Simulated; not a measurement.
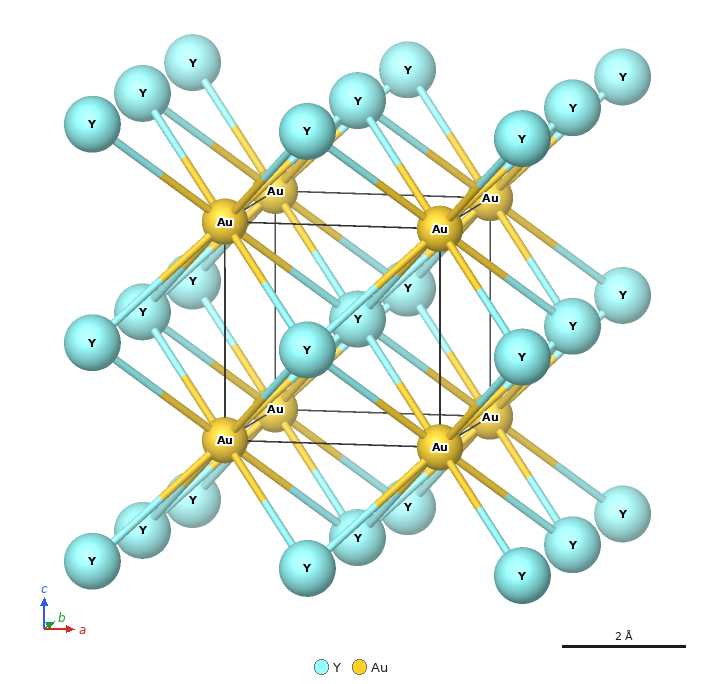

We look at a ball-and-stick model of the crystal slightly off an axis. The wireframe shows the conventional unit cell. Atoms just outside the outline that bond to atoms inside are added. Cell: a = 3.60 Å, b = 3.60 Å, c = 3.60 Å, α = 90.00°, β = 90.00°, γ = 90.00°.

Source of the structure: a structure as deposited in the Crystallography Open Database. Earlier steps of the study may have refined or changed the cell and positions. A calculation with the program used it as input.

Question: Describe the crystal.

Answer: The structure is one of YAu. The symmetry is that of Pm-3m (No. 221), on a primitive cubic lattice. This arrangement goes by the name caesium chloride (CsCl, B2) type. Content of the cell: 1 Y, 1 Au (Z = 1). Each Y has eight Au in a cubic arrangement at about 3.1 Å. The neighbours of Au are eight Y in a cubic arrangement at about 3.1 Å. The bonds build a three-dimensional framework.

Setup: unnamed code, DFT PBE, scalar-relativistic, plane waves, PAW; plane waves up to 420 eV, Brillouin-zone sampling on a 12×12×12 mesh, Gaussian smearing of 0.1 eV, no spin polarisation.

Question: Does it come out as a metal, or with a gap?

Answer: No gap: in this calculation bands cross the Fermi level.

Question: List the Bader charges.

Answer: Y +1.63 e; Au -1.63 e.

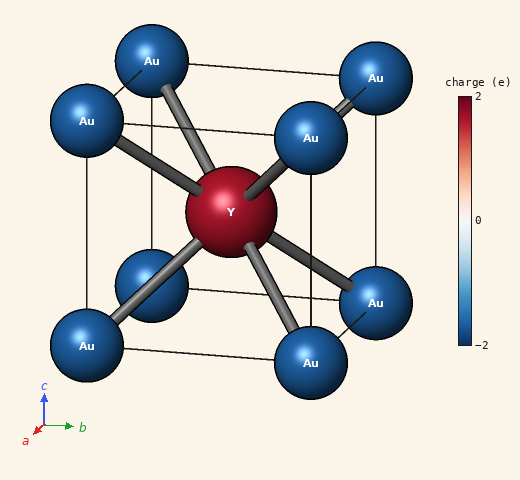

The atoms coloured by those charges. The run's cell of 2 atoms is drawn.

Question: Are forces and stress small enough to call this relaxed?

Answer: Yes. All forces vanish to within 0.01 eV/Å. The pressure is 0.0 GPa, close to zero.

Run time: a run of the PBE single point behind this (2 atoms in its input) took 52 s of wall time on one thread of Intel Xeon at 2.5 GHz (Skylake/Cascade Lake), with a peak memory of 0.42 GiB. Command: `dft run input.yaml --threads 1 --pin off --max-ram 2560MiB --backend cpu --events-out ev --progress --plain --runs-dir out`. The host was shared with other jobs. The program was a development build.
